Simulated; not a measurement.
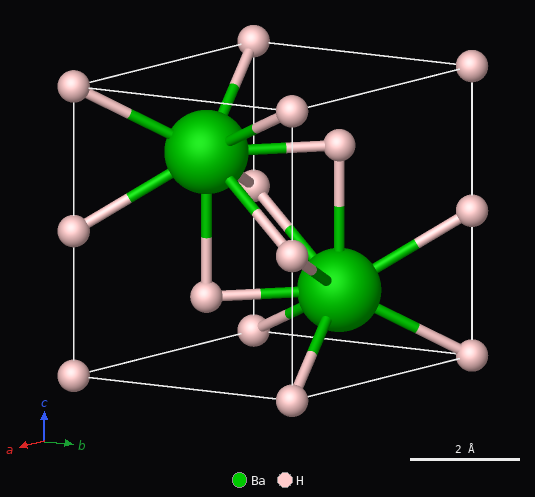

The crystal in a ball-and-stick representation, seen from a general direction. Lines trace the edges of the conventional unit cell.

Describe the crystal.

The stoichiometry is BaH2. The structure has P6_3/mmc (No. 194) symmetry and a primitive hexagonal lattice. Type of structure: Ni₂In type. The cell comprises 2 formula units: 2 Ba, 4 H. The neighbours of Ba are eleven H at about 2.5 to 2.9 Å. H takes two kinds of site: 2d with five Ba in a distorted trigonal bipyramidal arrangement at about 2.5 to 2.8 Å; 2a with six Ba in a distorted octahedral arrangement at about 2.9 Å. The bonds build a three-dimensional framework.

Its origin is a structure listed in the Materials Project. It was relaxed at fixed volume with DFT PBE, scalar-relativistic, plane waves, PAW.

At this level of theory the cell isn't at rest (compressed, at 5 GPa), so its distances can differ from those at equilibrium, the more so the softer the solid.

Cost: the PBE fixed-volume relaxation behind this (6 atoms in its input) took 5.6 s of wall time on 2 threads of Arm Neoverse V2, with a peak memory of 0.37 GiB. The host was shared, and the program was a development build.
